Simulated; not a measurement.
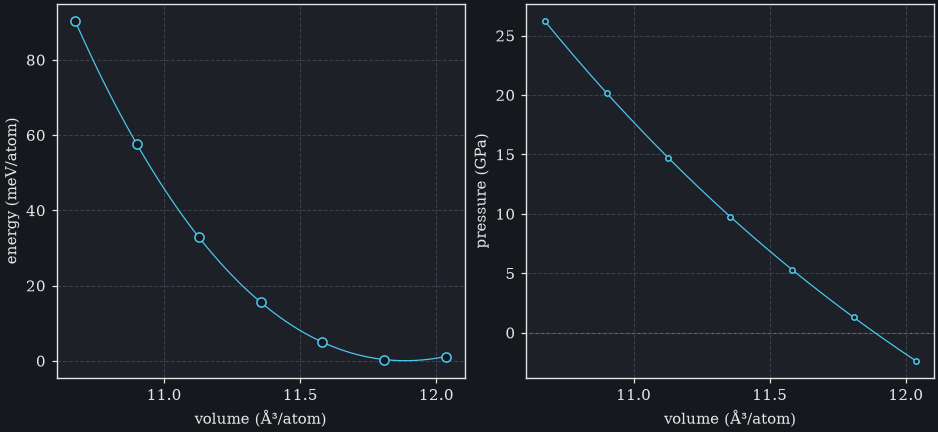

The picture above shows the energy and pressure against volume for TiO₂, space group I4_1/amd (No. 141).

Cell as given: a = 5.458 Å, b = 5.458 Å, c = 5.458 Å, α = 139.43°, β = 139.43°, γ = 58.71°; 6 atoms.

Calculation: plane-wave DFT, no spin polarisation; energies at scaled volumes of the given cell, shape and fractions fixed, counted from the fit's minimum, third-order Birch-Murnaghan fit. Level: RPBE.

- k mesh: 10×10×10
- occupations: Fermi–Dirac
- smearing width: 0.05 eV
- potentials: built-in PAW
- wave cutoff: 420 eV
- density cutoff: 1680 eV

The numbers behind the figure:

```csv
volume (Å³/atom),energy (meV/atom),pressure (GPa)
10.67,90.33,26.23
10.90,57.53,20.18
11.13,32.86,14.71
11.35,15.57,9.77
11.58,4.93,5.31
11.81,0.31,1.28
12.04,1.12,-2.36
```

Note: the functional was run on potentials made for another functional; the atomic fractions, and in a volume scan the shape, are frozen while scaling, which makes layered, chain and framework solids too stiff.

The RPBE equation of state behind this (6 atoms in its input) took 41 s on 2 threads of Arm Neoverse V1. The host was shared, so the time is rough. The program was a development build.
